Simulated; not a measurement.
## In$_{8}$HIN$_{8}$: geometry relaxation (part 4 of 4)

Continued. System: In$_{8}$HIN$_{8}$ (slab, 36 atoms in the cell). Method: DFT PBE, scalar-relativistic, plane waves, PAW, no spin polarisation; cutoff 420 eV, 3×2×1 k-mesh, Gaussian smearing of 0.1 eV. The structure derives from a Materials Project entry. The input holds or restrains some coordinates. It belongs to a series of runs on one base structure; here: 2 HI a cell, tilted, over a hollow N-In-N site.

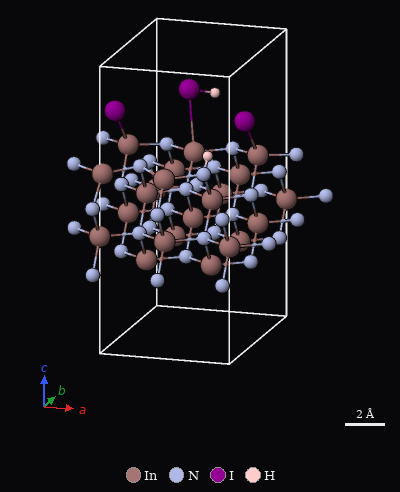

Fig. 1: The geometry at step 23 of the log (ball-and-stick view of the cell of the calculation, with the vacuum cut short, seen slightly off an axis; bonded neighbours outside the cell are drawn too).

The program's output, continued
```
  k-point 2: bands = ["-44.9058", "-44.8921", "-44.7991", "-44.7369", "-44.7211", "-44.7082", "-44.7054", "-44.6321", "-44.6174", "-44.5991", "-16.3246", "-15.4990", "-15.4183", "-15.4092", "-15.2217", "-15.1386", "-15.1122", "-15.1054", "-15.0841", "-15.0597", "-14.8164", "-14.7879", "-14.7327", "-14.7060", "-14.6670", "-14.6195", "-14.5048", "-14.4625", "-14.3704", "-14.3464", "-14.3315", "-14.2828", "-14.1561", "-14.0815", "-14.0493", "-14.0237", "-14.0157", "-13.9819", "-13.9770", "-13.9686",
      "-13.9580", "-13.9215", "-13.9111", "-13.9073", "-13.8997", "-13.8885", "-13.8699", "-13.8530", "-13.8387", "-13.8379", "-13.8254", "-13.8213", "-13.7935", "-13.7761", "-13.7612", "-13.7474", "-13.7387", "-13.7314", "-13.7247", "-13.7163", "-13.7089", "-13.7015", "-13.6880", "-13.6840", "-13.6741", "-13.6653", "-13.6547", "-13.6437", "-13.6206", "-13.6173", "-13.6081", "-13.6045", "-13.5882", "-13.5782", "-13.5625", "-13.5580", "-13.5531", "-13.5478", "-13.5405", "-13.5293",
      "-13.5094", "-13.4964", "-13.4883", "-13.4752", "-13.4683", "-13.4553", "-13.4433", "-13.4285", "-13.4199", "-13.3943", "-13.3841", "-13.2208", "-12.7643", "-12.7008", "-12.4008", "-12.3656", "-12.2871", "-12.1604", "-11.9627", "-11.9445", "-11.8939", "-11.7810", "-11.6630", "-11.4309", "-11.3562", "-11.2968", "-11.2855", "-11.1179", "-6.5549", "-5.6170", "-5.3994", "-5.2924", "-5.2415", "-5.2229", "-5.1610", "-5.1194", "-4.9994", "-4.9072", "-4.8515", "-4.7709",
      "-4.4887", "-4.2265", "-4.1531", "-3.9297", "-3.8059", "-3.5468", "-3.3530", "-3.1983", "-3.1194", "-3.0376", "-2.9066", "-2.7993", "-2.7091", "-2.6736", "-2.6201", "-2.5201", "-2.4503", "-2.3395", "-2.2953", "-2.1883", "-2.1475", "-2.0799", "-2.0608", "-1.9853", "-1.8952", "-1.8595", "-1.7988", "-1.7668", "-1.6336", "-1.5808", "-1.4885", "-1.4364", "-1.3634", "-1.2983", "-1.1543", "-0.9192", "-0.6420", "-0.5942", "-0.5474", "-0.5090",
      "-0.4995", "-0.4834", "0.5247", "1.2166", "1.2367", "1.3168", "1.3472", "1.7910", "2.2320", "2.4979", "2.7508", "2.9167", "3.0958", "3.1601", "3.2130", "3.5241", "3.6686", "3.8511", "3.9816", "4.2158", "4.2927", "4.5210", "4.6111", "4.6608", "4.8472", "5.0433", "5.0945", "5.1636", "5.2393", "5.3065", "5.3523", "5.4109", "5.5063", "5.5650", "5.5938", "5.6415", "5.7170", "5.8054"]
  k-point 3: bands = ["-44.9058", "-44.8921", "-44.7991", "-44.7369", "-44.7211", "-44.7082", "-44.7054", "-44.6321", "-44.6174", "-44.5991", "-16.3246", "-15.4989", "-15.4183", "-15.4092", "-15.2217", "-15.1383", "-15.1118", "-15.1056", "-15.0851", "-15.0593", "-14.8164", "-14.7881", "-14.7322", "-14.7074", "-14.6540", "-14.6334", "-14.5048", "-14.4625", "-14.3704", "-14.3466", "-14.3315", "-14.2831", "-14.1590", "-14.0808", "-14.0491", "-14.0264", "-14.0170", "-13.9833", "-13.9731", "-13.9688",
      "-13.9545", "-13.9233", "-13.9178", "-13.9079", "-13.9023", "-13.8882", "-13.8667", "-13.8535", "-13.8422", "-13.8355", "-13.8258", "-13.8150", "-13.8066", "-13.7774", "-13.7600", "-13.7424", "-13.7371", "-13.7316", "-13.7262", "-13.7187", "-13.7065", "-13.6977", "-13.6895", "-13.6819", "-13.6673", "-13.6575", "-13.6459", "-13.6387", "-13.6289", "-13.6211", "-13.6140", "-13.6004", "-13.5911", "-13.5733", "-13.5696", "-13.5597", "-13.5547", "-13.5437", "-13.5380", "-13.5229",
      "-13.5079", "-13.4958", "-13.4854", "-13.4742", "-13.4674", "-13.4555", "-13.4433", "-13.4287", "-13.4184", "-13.3911", "-13.3821", "-13.0831", "-12.9532", "-12.7327", "-12.4956", "-12.4556", "-12.2018", "-12.1125", "-12.0494", "-11.8335", "-11.7205", "-11.6379", "-11.6057", "-11.5803", "-11.4056", "-11.3679", "-11.3127", "-11.1030", "-6.5448", "-5.6745", "-5.4444", "-5.3156", "-5.2264", "-5.1731", "-5.1037", "-5.0484", "-5.0084", "-4.9638", "-4.7753", "-4.6296",
      "-4.4607", "-4.4131", "-4.3361", "-4.1781", "-3.5399", "-3.4609", "-3.3185", "-3.2328", "-3.1655", "-3.1415", "-2.9103", "-2.8439", "-2.7736", "-2.6917", "-2.5594", "-2.4606", "-2.4128", "-2.2896", "-2.2629", "-2.2071", "-2.1336", "-2.0361", "-1.9730", "-1.9549", "-1.9151", "-1.8456", "-1.7912", "-1.7277", "-1.6294", "-1.5821", "-1.4813", "-1.4582", "-1.3714", "-1.2878", "-1.2174", "-0.8922", "-0.6617", "-0.6162", "-0.5794", "-0.5205",
      "-0.4673", "-0.4157", "0.8256", "0.9031", "1.1860", "1.2705", "1.3870", "1.8111", "2.0148", "2.5142", "2.6091", "2.9640", "3.0907", "3.3518", "3.4511", "3.6788", "3.7350", "3.8784", "3.9439", "4.2222", "4.3966", "4.4597", "4.5641", "4.6764", "4.7171", "4.7904", "4.8360", "5.0519", "5.1003", "5.1242", "5.1971", "5.3968", "5.4550", "5.5523", "5.5788", "5.6391", "5.6923", "5.7594"]
--- Relaxed structure (45 steps of the walk, 42 accepted, 0 SCFs on fresh bases) ---
  F+E_penalty+E_count = -110753.52209935 eV   max|allowed force component| = 4.668e-3 eV/Å
  atoms:
    - { symbol: In, position: [0.25, 0.75, 0.3307637339000001] }
    - { symbol: In, position: [0.25, 0.25, 0.3307637339000001] }
    - { symbol: In, position: [0.75, 0.75, 0.3307637339000001] }
    - { symbol: In, position: [0.75, 0.25, 0.3307637339000001] }
    - { symbol: N, position: [0.5, 0.8750000000000001, 0.3307637339000001] }
    - { symbol: N, position: [0.5, 0.375, 0.3307637339000001] }
    - { symbol: N, position: [0.0, 0.8750000000000001, 0.3307637339000001] }
    - { symbol: N, position: [0.0, 0.375, 0.3307637339000001] }
    - { symbol: In, position: [0.5, 0.5, 0.4045674379] }
    - { symbol: In, position: [0.5, 0.0, 0.4045674379] }
    - { symbol: In, position: [0.0, 0.5, 0.4045674379] }
    - { symbol: In, position: [0.0, 0.0, 0.4045674379] }
    - { symbol: N, position: [0.75, 0.625, 0.4045674379] }
    - { symbol: N, position: [0.75, 0.125, 0.4045674379] }
    - { symbol: N, position: [0.25, 0.625, 0.4045674379] }
    - { symbol: N, position: [0.25, 0.125, 0.4045674379] }
    - { symbol: In, position: [0.7493205973503749, 0.2606955637862122, 0.47678548521873904] }
    - { symbol: In, position: [0.7506160019785062, 0.7470480018777823, 0.4807883884312016] }
    - { symbol: In, position: [0.2505264202751605, 0.25655471021683546, 0.48023803106980995] }
    - { symbol: In, position: [0.24810373822341672, 0.7479412710786157, 0.4801095454185912] }
    - { symbol: N, position: [0.0004252796170561546, 0.37618998189259734, 0.4808225960253483] }
    - { symbol: N, position: [-0.00191999822233003, 0.8739060275395234, 0.47932804822013597] }
    - { symbol: N, position: [0.4993562495330053, 0.3778511035191777, 0.4825929721218431] }
    - { symbol: N, position: [0.5009596490013419, 0.8719070002176857, 0.47909782781106103] }
    - { symbol: In, position: [0.012452744355553715, 0.015183024548347312, 0.5436604244738636] }
    - { symbol: In, position: [-0.0012962537532028506, 0.5149936191227427, 0.5528411701983382] }
    - { symbol: In, position: [0.48813954669035503, 0.013178151157392081, 0.5432365100865636] }
    - { symbol: In, position: [0.4973487021161845, 0.5224286727287138, 0.5533606406513936] }
    - { symbol: N, position: [0.25158068825582164, 0.12853887258266003, 0.5551126227011138] }
    - { symbol: N, position: [0.2453556577681796, 0.6279336573918773, 0.5517511416442045] }
    - { symbol: N, position: [0.7492844948224731, 0.11507092763854475, 0.5497392515704599] }
    - { symbol: N, position: [0.7507322458825973, 0.6264739364536779, 0.5523224162635022] }
    - { symbol: I, position: [-0.006299409572462607, 0.3388092726967907, 0.6496160571670337] }
    - { symbol: H, position: [-0.24599692663501643, 0.1750633968038971, 0.5842340612349403] }
    - { symbol: I, position: [0.4869737269438955, 0.4437069842203782, 0.673369913363031] }
    - { symbol: H, position: [0.7327904008096717, 0.40214992692577733, 0.6666471092003105] }
```

Trajectory as extended XYZ (Å, eV, eV/Å), 3 of the 45 frames kept, from step=1 to step=45
```
36
Lattice="7.1402 0.0000 0.0000 0.0000 10.0978 0.0000 0.0000 0.0000 24.1864" Properties=species:S:1:pos:R:3:forces:R:3 step=1 energy=-110749.55160
In    1.7850    7.5733    8.0000   -0.0069   1.5753   0.9195
In    1.7850    2.5244    8.0000    0.0072   1.5531   0.8772
In    5.3551    7.5733    8.0000    0.0073   1.5702   0.9267
In    5.3551    2.5244    8.0000   -0.0075   1.6294   0.9147
N     3.5701    8.8355    8.0000   -0.0043  -0.9660  -0.3766
N     3.5701    3.7867    8.0000    0.0109  -0.9738  -0.3871
N     0.0000    8.8355    8.0000    0.0035  -0.9715  -0.3910
N     0.0000    3.7867    8.0000   -0.0111  -0.9689  -0.3710
In    3.5701    5.0489    9.7850    0.0102  -0.3072  -0.4111
In    3.5701    0.0000    9.7850   -0.0099  -0.2733  -0.4565
In    0.0000    5.0489    9.7850   -0.0085  -0.2760  -0.4385
In    0.0000    0.0000    9.7850    0.0096  -0.3016  -0.4261
N     5.3551    6.3111    9.7850   -0.0005  -0.2566  -0.0916
N     5.3551    1.2622    9.7850   -0.0013  -0.2891  -0.0321
N     1.7850    6.3111    9.7850    0.0038  -0.2812  -0.1113
N     1.7850    1.2622    9.7850   -0.0010  -0.3227  -0.0985
In    5.3551    2.5522   11.6217   -0.0447   0.0732  -0.1952
In    5.3551    7.6011   11.6217    0.0694  -0.0965  -0.0483
In    1.7850    2.5522   11.6217    0.0622   0.1030  -0.3189
In    1.7850    7.6011   11.6217   -0.0837  -0.1083  -0.0293
N     0.0000    3.7799   11.6188   -0.0206  -0.0597   0.0712
N     0.0000    8.8288   11.6188    0.0071   0.1490   0.0806
N     3.5701    3.7799   11.6188    0.0222  -0.0028   0.0445
N     3.5701    8.8288   11.6188    0.0007   0.1012   0.1228
In    0.0000    0.2350   13.1778   -0.3202  -0.4766  -0.4031
In    0.0000    5.2839   13.1778   -0.0147   0.1640  -0.0616
In    3.5701    0.2350   13.1778    0.2770  -0.1568  -0.2816
In    3.5701    5.2839   13.1778    0.0413  -0.1496   0.0093
N     1.7850    1.2860   13.4056    0.1805  -0.1976  -0.9460
N     1.7850    6.3349   13.4056   -0.1661   0.1301  -0.3317
N     5.3551    1.2860   13.4056    0.0818   0.0413   0.1667
N     5.3551    6.3349   13.4056    0.0781   0.1048  -0.1281
I     1.2740    1.8042   15.9169   -1.0867   1.0740   1.1466
H     0.0000    2.6186   15.0856    0.8358  -0.6918   0.4971
I     3.2384    6.1922   16.3569    0.3383   1.2025  -0.1256
H     3.5701    7.6675   15.5256   -0.2590  -1.3444   0.6809
36
Lattice="7.1402 0.0000 0.0000 0.0000 10.0978 0.0000 0.0000 0.0000 24.1864" Properties=species:S:1:pos:R:3:forces:R:3 step=23 energy=-110753.23713
In    1.7850    7.5733    8.0000    0.0137   1.5505   0.9316
In    1.7850    2.5244    8.0000   -0.0330   1.5802   0.9029
In    5.3551    7.5733    8.0000   -0.0116   1.5543   0.9563
In    5.3551    2.5244    8.0000    0.0305   1.6652   0.8025
N     3.5701    8.8355    8.0000    0.0050  -0.9236  -0.4003
N     3.5701    3.7867    8.0000    0.0163  -1.0218  -0.3837
N     0.0000    8.8355    8.0000   -0.0043  -0.9278  -0.3736
N     0.0000    3.7867    8.0000   -0.0155  -1.0627  -0.4545
In    3.5701    5.0489    9.7850   -0.0335  -0.2657  -0.1535
In    3.5701    0.0000    9.7850   -0.0608  -0.3179  -0.5540
In    0.0000    5.0489    9.7850    0.0361  -0.2706  -0.0614
In    0.0000    0.0000    9.7850    0.0468  -0.2755  -0.5256
N     5.3551    6.3111    9.7850    0.0006  -0.3391  -0.2997
N     5.3551    1.2622    9.7850   -0.0243  -0.2672   0.0277
N     1.7850    6.3111    9.7850   -0.0007  -0.3718  -0.4115
N     1.7850    1.2622    9.7850    0.0086  -0.2142  -0.0093
In    5.3613    2.6292   11.5341   -0.0031   0.0217   0.0015
In    5.3646    7.5525   11.6275    0.0225  -0.0138   0.0175
In    1.7763    2.5942   11.6194    0.0047  -0.0011  -0.0038
In    1.7588    7.5601   11.6023   -0.0244   0.0039   0.0391
N    -0.0007    3.8159   11.6354   -0.0007  -0.0154   0.0179
N    -0.0150    8.8376   11.6040   -0.0094   0.0197   0.0071
N     3.5664    3.8039   11.6648   -0.0010   0.0012  -0.0114
N     3.5730    8.8044   11.5837   -0.0008  -0.0144   0.0097
In    0.0972    0.1728   13.1663    0.0009  -0.0200  -0.0239
In   -0.0349    5.1599   13.4509    0.0172   0.0546  -0.0960
In    3.4967    0.1396   13.1321   -0.0100  -0.0087  -0.0123
In    3.5419    5.3161   13.2918   -0.0160   0.0368  -0.0235
N     1.8118    1.3064   13.4313    0.0054  -0.0058  -0.0194
N     1.7233    6.3311   13.3275    0.0088  -0.0526   0.0193
N     5.3565    1.1715   13.2990   -0.0261  -0.0278   0.0213
N     5.3499    6.3492   13.3775   -0.0030  -0.0238   0.0269
I    -0.2460    3.4951   15.7129    0.0277   0.0041   0.0447
H    -1.7520    1.7818   14.1338    0.0180   0.0096  -0.0212
I     3.2097    5.5031   16.6444    0.1067   0.1747  -0.0806
H     4.2621    6.6974   16.2214   -0.0912  -0.2351   0.0932
36
Lattice="7.1402 0.0000 0.0000 0.0000 10.0978 0.0000 0.0000 0.0000 24.1864" Properties=species:S:1:pos:R:3:forces:R:3 step=45 energy=-110753.52210
In    1.7850    7.5733    8.0000    0.0037   1.5578   0.9458
In    1.7850    2.5244    8.0000   -0.0234   1.5858   0.8941
In    5.3551    7.5733    8.0000   -0.0029   1.5453   0.9558
In    5.3551    2.5244    8.0000    0.0223   1.6685   0.7940
N     3.5701    8.8355    8.0000    0.0022  -0.9211  -0.3918
N     3.5701    3.7867    8.0000    0.0172  -1.0367  -0.3924
N     0.0000    8.8355    8.0000   -0.0018  -0.9219  -0.3833
N     0.0000    3.7867    8.0000   -0.0170  -1.0619  -0.4489
In    3.5701    5.0489    9.7850   -0.0346  -0.2649  -0.0493
In    3.5701    0.0000    9.7850   -0.0548  -0.3359  -0.5448
In    0.0000    5.0489    9.7850    0.0355  -0.2717  -0.1337
In    0.0000    0.0000    9.7850    0.0482  -0.2977  -0.5456
N     5.3551    6.3111    9.7850    0.0020  -0.3659  -0.3377
N     5.3551    1.2622    9.7850   -0.0252  -0.2655   0.0357
N     1.7850    6.3111    9.7850   -0.0033  -0.3720  -0.3824
N     1.7850    1.2622    9.7850    0.0182  -0.2323  -0.0164
In    5.3503    2.6324   11.5317   -0.0012  -0.0003  -0.0017
In    5.3595    7.5435   11.6286    0.0032  -0.0007  -0.0014
In    1.7888    2.5906   11.6153   -0.0010  -0.0026   0.0001
In    1.7715    7.5525   11.6121    0.0011  -0.0003  -0.0023
N     0.0030    3.7987   11.6294    0.0010  -0.0013   0.0038
N    -0.0137    8.8245   11.5932    0.0004  -0.0040  -0.0035
N     3.5655    3.8155   11.6722    0.0015   0.0010   0.0026
N     3.5770    8.8043   11.5877   -0.0009  -0.0013  -0.0045
In    0.0889    0.1533   13.1492   -0.0015   0.0009   0.0037
In   -0.0093    5.2003   13.3713   -0.0005   0.0006  -0.0020
In    3.4854    0.1331   13.1390    0.0005  -0.0030   0.0029
In    3.5512    5.2754   13.3838    0.0006   0.0004   0.0027
N     1.7963    1.2980   13.4262    0.0010   0.0041  -0.0011
N     1.7519    6.3407   13.3449    0.0017  -0.0002   0.0000
N     5.3500    1.1620   13.2962    0.0004   0.0022   0.0023
N     5.3604    6.3260   13.3587    0.0024  -0.0024  -0.0001
I    -0.0450    3.4212   15.7119    0.0045  -0.0039  -0.0013
H    -1.7565    1.7677   14.1305   -0.0009  -0.0010   0.0001
I     3.4771    4.4804   16.2864    0.0047   0.0021  -0.0025
H     5.2323    4.0608   16.1238   -0.0028  -0.0003   0.0031
```

Results in brief

- outcome: converged under the restraints of the input
- electrons treated: 324
- free energy: −110753.5221 eV
- vacuum level above the Fermi level, top face: 5.20 eV
- vacuum level above the Fermi level, bottom face: 4.61 eV
- Fermi energy: −0.214 eV
- gap on the k-point mesh: 0.35 eV
- final volume: 1743.84 Å³
- work function (upper face): 5.20 eV
- largest force (length of the vector) at the end, held atoms and coordinates included: 1.848 eV/Å
- hardware: 4 threads of Intel Xeon (Sapphire Rapids), 16 GiB of memory available, shared host
- wall time: 29 min (CPU time 1.5 h)
- peak memory: 4.9 GiB

Warnings of the run: the exchange-correlation potential is rough where the density is thin.
